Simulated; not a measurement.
Read the following structure.

```
Ag Cl
1.0
     3.81666    0.00000    0.00000
     0.00000   11.33545    0.00000
     0.00000    0.00000    3.92404
Ag Cl
4 4
Direct
  0.00000 0.60344 0.75000
  0.50000 0.89656 0.25000
  0.50000 0.10344 0.75000
  0.00000 0.39656 0.25000
  0.50000 0.63455 0.25000
  0.00000 0.86545 0.75000
  0.00000 0.13455 0.25000
  0.50000 0.36545 0.75000
```

Work out the structure from the coordinates.

Chemical formula AgCl. It belongs to space group Cmcm (No. 63) and has a base-centred orthorhombic lattice. Counting shared atoms by their share gives 4 Ag, 4 Cl, or 8 atoms. The polyhedra are AgCl5 square pyramids; they share corners and edges. Around each Ag lie five Cl in a distorted square pyramidal arrangement at 2.76 to 2.97 Å. Cl is linked to five Ag in a distorted square pyramidal arrangement at 2.76 to 2.97 Å. Some metal-metal contacts may not be counted. The contacts within bonding distance build AgCl layers parallel to (010).

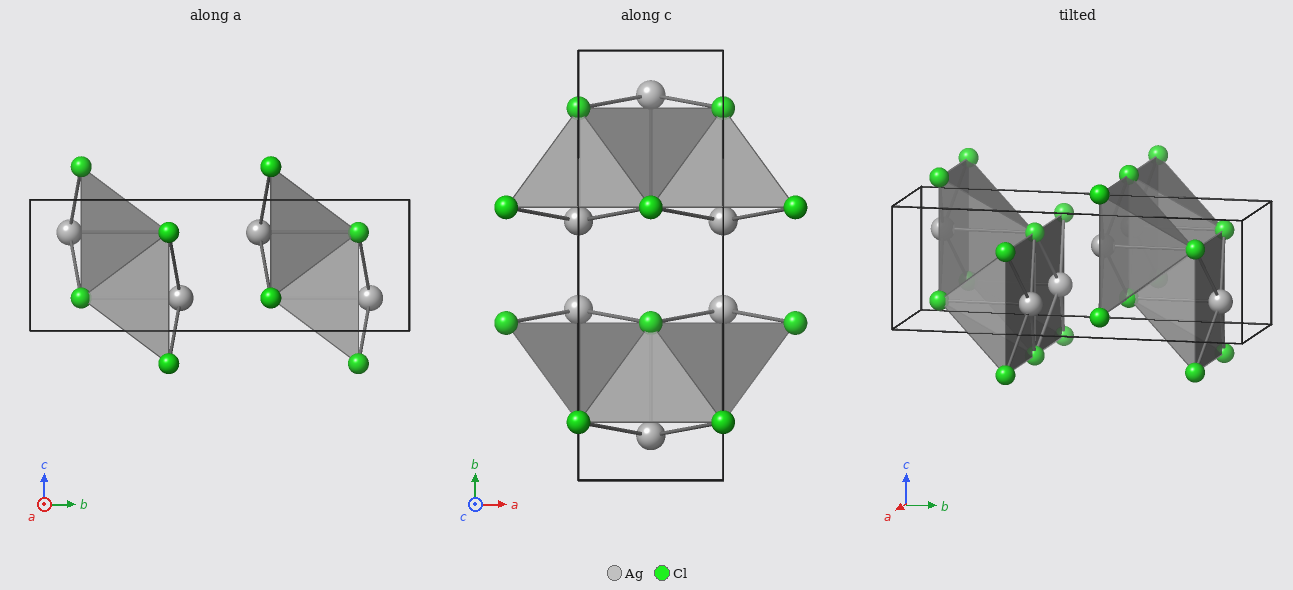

Polyhedral representation of a periodic structure, projected along the a axis, along the c axis and slightly off an axis. The frame is the conventional unit cell; atoms at its boundary are shown with their periodic copies. Some neighbours outside the box are added.

The model was built from a structure listed in the Materials Project. The cell was then strained or its atoms displaced on purpose. It was the input of a calculation with the program.

Run time: the run behind this (4 atoms in its input) took 30 s on one thread of Arm Neoverse V2, with a peak memory of 0.86 GiB. Command: `dft run input.yaml --threads 1 --pin off --max-ram 6144MiB --backend cpu --events-out ev --progress --plain --runs-dir out`. The host was shared, so the time is rough. The program was a development build.
